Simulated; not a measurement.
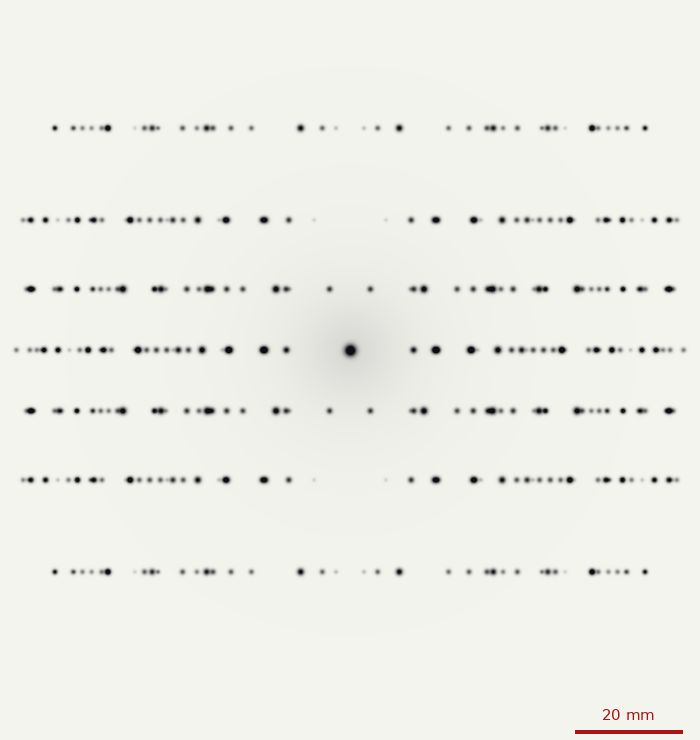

Simulated X-ray rotation photograph: Mo Kα radiation (λ = 0.7107 Å), cylindrical film of radius 57.3 mm unrolled, rotation axis vertical and normal to the beam, kinematic intensities without Lorentz or polarisation factors, the film spanning ±63° about the beam; spots down to d = 0.67 Å.

> Measure the layer lines and find the identity period along the axis.

The first layer line lies 11.5 mm from the equator, so tan ν = 0.200, sin ν = 0.196 and the period is λ/sin ν = 3.62 Å. Further lines follow at 24.5, 41.8 mm.

The crystal is LaCo2B2, space group I4/mmm (No. 139), a = 3.619 Å, c = 10.223 Å. Structure: the input geometry of an electronic-structure calculation (not necessarily at equilibrium).

> About which axis was it rotated?

About [100] (or an equivalent direction), whose length in the conventional cell is 3.619 Å.

The run behind this (5 atoms in its input) took 79 s (wall time) on 2 threads (processor not recorded). The program was a development build.
